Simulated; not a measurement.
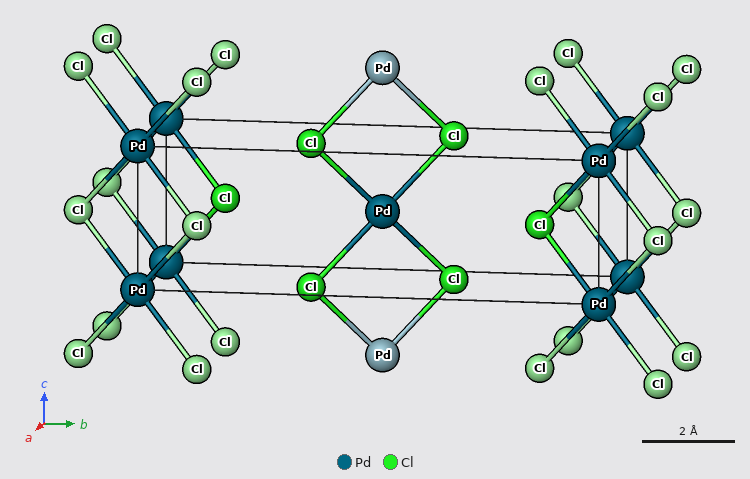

Ball-and-stick drawing of the structure, looking slightly off an axis. Thin lines show the conventional unit cell, with boundary atoms drawn in all their periodic places. Neighbours across the faces are drawn wherever a bond reaches them, in fainter colours.

PdCl2, space group Pnnm (No. 58), a = 3.492 Å, b = 10.285 Å, c = 3.201 Å, α = 90.00°, β = 90.00°, γ = 90.00°. Origin of the cell: a structure listed in the Materials Project. The cell was then strained or its atoms displaced on purpose. It went into a calculation with the program.

This one geometry was computed with an electronic-structure code (DFT, plane waves, PAW) at three levels of theory: HSE06, PBE and r2SCAN.

### Which level gives the highest pressure at this volume, and what does that say about its equilibrium volume?

Highest: PBE (9.5 GPa), which points to the largest equilibrium volume. Lowest, with the smallest volume: HSE06 (7.7 GPa) and r2SCAN (7.9 GPa). Levels within 0.5 GPa of each other can't be told apart.

### How does the band gap change with the level of theory?

PBE: a gap of 0.72 eV, indirect; r2SCAN: a gap of 0.97 eV, indirect; HSE06: a gap of 2.24 eV, indirect.

### Collect the results in a table.

| level | cutoff (eV) | k-mesh of the run's cell | gap (eV) | pressure (GPa) |
| --- | --- | --- | --- | --- |
| HSE06 | 420 | 4×4×2 | 2.24 | 7.7 |
| PBE | 420 | 8×8×2 | 0.72 | 9.5 |
| r2SCAN | 500 | 8×8×2 | 0.97 | 7.9 |

Gaps are taken on the k-mesh, the band path or extra points of each run.

Wall times with 6 atoms in the input: PBE single point, 3.5 s; r2SCAN single point, 11 s; HSE06 single point, 69 s. They ran on 4 threads of Arm Neoverse V1. Launch command: `dft run input.yaml --threads 4 --pin off --max-ram 4608MiB --backend cpu --events-out ev --progress --plain --runs-dir out`. This isn't a like-for-like benchmark. The hosts were shared, and the program was a development build.
